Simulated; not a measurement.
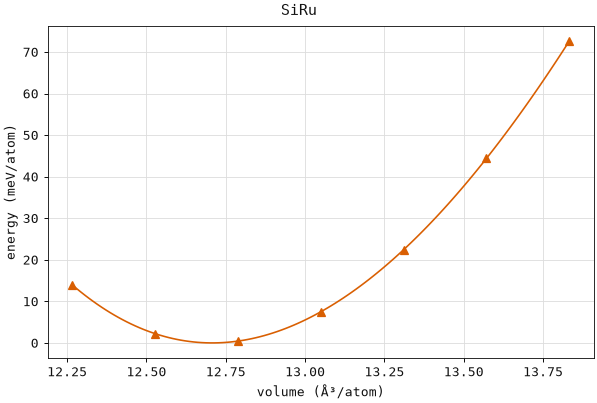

The plot gives the computed energy against volume for SiRu, space group P2_13 (No. 198).

Structure:
```
CELL_PARAMETERS angstrom
4.70860 0.00000 0.00000
0.00000 4.70860 0.00000
0.00000 0.00000 4.70860
ATOMIC_POSITIONS crystal
Ru 0.12941 0.12941 0.12941
Ru 0.37059 0.87059 0.62941
Ru 0.62941 0.37059 0.87059
Ru 0.87059 0.62941 0.37059
Si 0.83758 0.83758 0.83758
Si 0.66242 0.16242 0.33758
Si 0.33758 0.66242 0.16242
Si 0.16242 0.33758 0.66242
```

Method: plane-wave DFT, no spin polarisation; energies at scaled volumes of the given cell, shape and fractions fixed, counted from the fit's minimum, third-order Birch-Murnaghan fit. Level: LDA.

```json
{"setting": "k mesh", "value": "6×6×6"}
{"setting": "occupations", "value": "Fermi–Dirac"}
{"setting": "smearing width", "value": "0.05 eV"}
{"setting": "potentials", "value": "built-in PAW"}
{"setting": "wave cutoff", "value": "420 eV"}
{"setting": "density cutoff", "value": "1680 eV"}
```

From this curve and the settings, what does the calculation give for the pressure at the same points?

The pressure falls from 10.47 GPa at volume 12.27 Å³/atom to −19.10 GPa at 13.83 Å³/atom, and changes sign near 12.71 Å³/atom.

| volume (Å³/atom) | pressure (GPa) |
| --- | --- |
| 12.27 | 10.47 |
| 12.53 | 4.03 |
| 12.79 | −1.72 |
| 13.05 | −6.84 |
| 13.31 | −11.41 |
| 13.57 | −15.48 |
| 13.83 | −19.10 |

Limits of the calculation: the atomic fractions, and in a volume scan the shape, are frozen while scaling, which makes layered, chain and framework solids too stiff.

The LDA equation of state behind this (8 atoms in its input) took 22 s of wall time on 4 threads of Intel Xeon Platinum 8375C (Ice Lake). The host was shared, so the time is rough. The program was a development build.
